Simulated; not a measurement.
**MoP (P-6m2): all-electron equation of state**

A script is to give an all-electron equation of state; the system is MoP (P-6m2).

All numbers are computed with the Python package of the program. Level of theory: DFT LDA, all-electron LAPW.

**1. The structure**

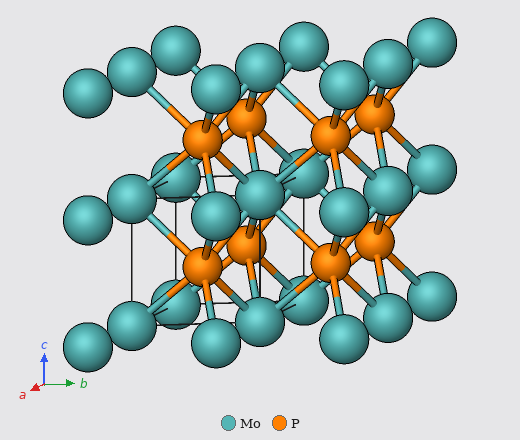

The starting structure, viewed slightly off an axis; molybdenum teal, phosphorus orange. 2×2×2 cells are drawn. Atoms on cell faces are repeated.

No structure file is read: the coordinates are typed or built in the script.

**2. The code**

Contents of eos_lapw.py:

```python
"""E(V) of MoP on LAPW."""

import warnings

import dft as az
from ase.eos import EquationOfState
from ase.units import GPa
import numpy as np

MESH = (12, 12, 11)

vectors0 = np.array([
    [3.223, 0.0, 0.0],
    [-1.6115, 2.7912, 0.0],
    [0.0, 0.0, 3.191],
])
sites = [
    ("Mo", [0.0, 0.0, 0.0]),
    ("P", [1 / 3, 2 / 3, 0.5]),
]


def build(cell):
    crystal = az.Crystal(lattice=az.Lattice.of(cell))
    for symbol, position in sites:
        crystal = crystal.atom(symbol, position)
    return crystal

warnings.simplefilter("ignore", az.DeckWarning)

volumes, energies = [], []
for scale in np.linspace(0.94, 1.06, 7):
    cell = vectors0 * scale ** (1 / 3)
    base = build(cell).calculation()
    base = base.functional(az.Functional.LDA)
    base = base.occupations(az.OccupationsMethod.FERMI_DIRAC, width=100 * az.meV).kpoints(*MESH)
    base = base.pseudopotentials("all_electron", lapw=True)
    data = base.run(threads=1, pin="off").report
    volumes.append(abs(np.linalg.det(cell)) / len(sites))
    energies.append(data["free_energy_ev"] / len(sites))
    print(f"{scale:.3f} {volumes[-1]:9.4f} A^3/atom {energies[-1]:16.5f} eV/atom  (estimated basis error {1000 * data['lapw_basis_errors']['total_ev_per_atom']:.2f} meV/atom)")
v0, e0, bulk = EquationOfState(volumes, energies, eos="birchmurnaghan").fit()
print(f"V0 = {v0:.4f} A^3/atom, B0 = {bulk / GPa:.1f} GPa")
```

**3. What the engine is handed**

The package turns the script's settings into the engine's input (first run):

```yaml
crystal:
  lattice:
    - [3.1572060283902545, 0.0, 0.0]
    - [-1.5786030141951273, 2.734220746646875, 0.0]
    - [0.0, 0.0, 3.125859272911357]
  atoms:
    - { symbol: Mo, position: [0.0, 0.0, 0.0] }
    - { symbol: P, position: [0.3333333333333333, 0.6666666666666666, 0.5] }
kpoints:
  mp_grid:
    grid: [12, 12, 11]
hamiltonian:
  xc: lda
  pseudopotentials:
    kind: all_electron
    lapw: {}
scf:
  occupations:
    method: fermi_dirac
    width: 0.1
```

**4. Launch**

Started as:

```
$ python eos_lapw.py
```

The log of the run:

```text
0.940   13.4920 A^3/atom     -59672.85422 eV/atom  (estimated basis error 0.09 meV/atom)
0.960   13.7791 A^3/atom     -59672.86425 eV/atom  (estimated basis error 0.09 meV/atom)
0.980   14.0661 A^3/atom     -59672.86448 eV/atom  (estimated basis error 0.09 meV/atom)
1.000   14.3532 A^3/atom     -59672.85594 eV/atom  (estimated basis error 0.09 meV/atom)
1.020   14.6402 A^3/atom     -59672.83955 eV/atom  (estimated basis error 0.09 meV/atom)
1.040   14.9273 A^3/atom     -59672.81613 eV/atom  (estimated basis error 0.09 meV/atom)
1.060   15.2144 A^3/atom     -59672.78645 eV/atom  (estimated basis error 0.09 meV/atom)
V0 = 13.9282 A^3/atom, B0 = 250.4 GPa
```

Run time: 3.5 min. Hardware: 1 thread of Arm Neoverse V2, shared host; peak memory 0.52 GiB.

**5. Inputs of later runs**

The engine's inputs for some of the other runs:

Run 2, against run 1:

```diff
@@ -3,3 +3,3 @@
-    - [3.1572060283902545, 0.0, 0.0]
-    - [-1.5786030141951273, 2.734220746646875, 0.0]
-    - [0.0, 0.0, 3.125859272911357]
+    - [3.1794406062268417, 0.0, 0.0]
+    - [-1.5897203031134208, 2.753476456748483, 0.0]
+    - [0.0, 0.0, 3.147873091675412]
```

Run 3, against run 1:

```diff
@@ -3,3 +3,3 @@
-    - [3.1572060283902545, 0.0, 0.0]
-    - [-1.5786030141951273, 2.734220746646875, 0.0]
-    - [0.0, 0.0, 3.125859272911357]
+    - [3.2013684757463827, 0.0, 0.0]
+    - [-1.6006842378731914, 2.7724665496442147, 0.0]
+    - [0.0, 0.0, 3.169583247318246]
```

Run 5, against run 1:

```diff
@@ -3,3 +3,3 @@
-    - [3.1572060283902545, 0.0, 0.0]
-    - [-1.5786030141951273, 2.734220746646875, 0.0]
-    - [0.0, 0.0, 3.125859272911357]
+    - [3.2443449929122443, 0.0, 0.0]
+    - [-1.6221724964561222, 2.8096853069241874, 0.0]
+    - [0.0, 0.0, 3.2121330662063206]
```

**6. The runs side by side**

One row for each of the 7 runs:

| run | volume (Å³/atom) | energy from run 3 (meV/atom) | SCF cycles | CPU time (s) |
| --- | --- | --- | --- | --- |
| 1 | 13.492 | 10.26 | 7 | 30 |
| 2 | 13.779 | 0.23 | 7 | 30 |
| 3 | 14.066 | 0.00 | 7 | 29 |
| 4 | 14.353 | 8.54 | 7 | 30 |
| 5 | 14.640 | 24.94 | 7 | 30 |
| 6 | 14.927 | 48.35 | 7 | 29 |
| 7 | 15.214 | 78.03 | 7 | 29 |

Energies are free energies F = E - TS of the smeared occupations. 

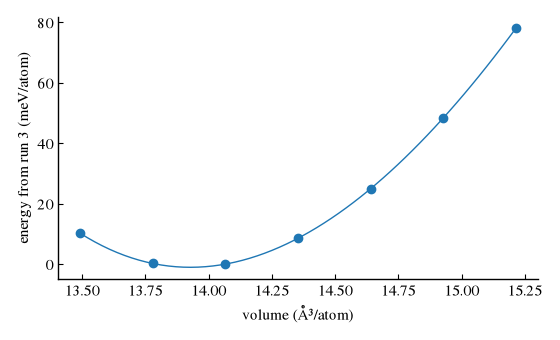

Energy against volume; the line is a third-order Birch-Murnaghan fit.

**7. Outcome**

| quantity | value |
| --- | --- |
| runs compared | 7 |
| range of energy | 78.03 meV/atom |
| lowest point, volume (Å³/atom) | 14.066 |
| equilibrium volume (fit) | 13.93 Å³/atom |
| bulk modulus (fit) | 250 GPa |

A third-order Birch-Murnaghan fit through the 7 points has its minimum at 13.93 Å³ an atom, 3.0 % below the typed cell, with a bulk modulus of 250 GPa and dB/dP = 4.4. From that minimum the energy rises by 11.3 meV an atom on the compressed side and 79.1 meV on the expanded side. Reading the output:
- All-electron totals depend on functional, relativistic treatment and basis; only differences at equal settings carry meaning.
- Shape and fractional positions are held along the curve, so the bulk modulus is an upper value where they are free to relax.
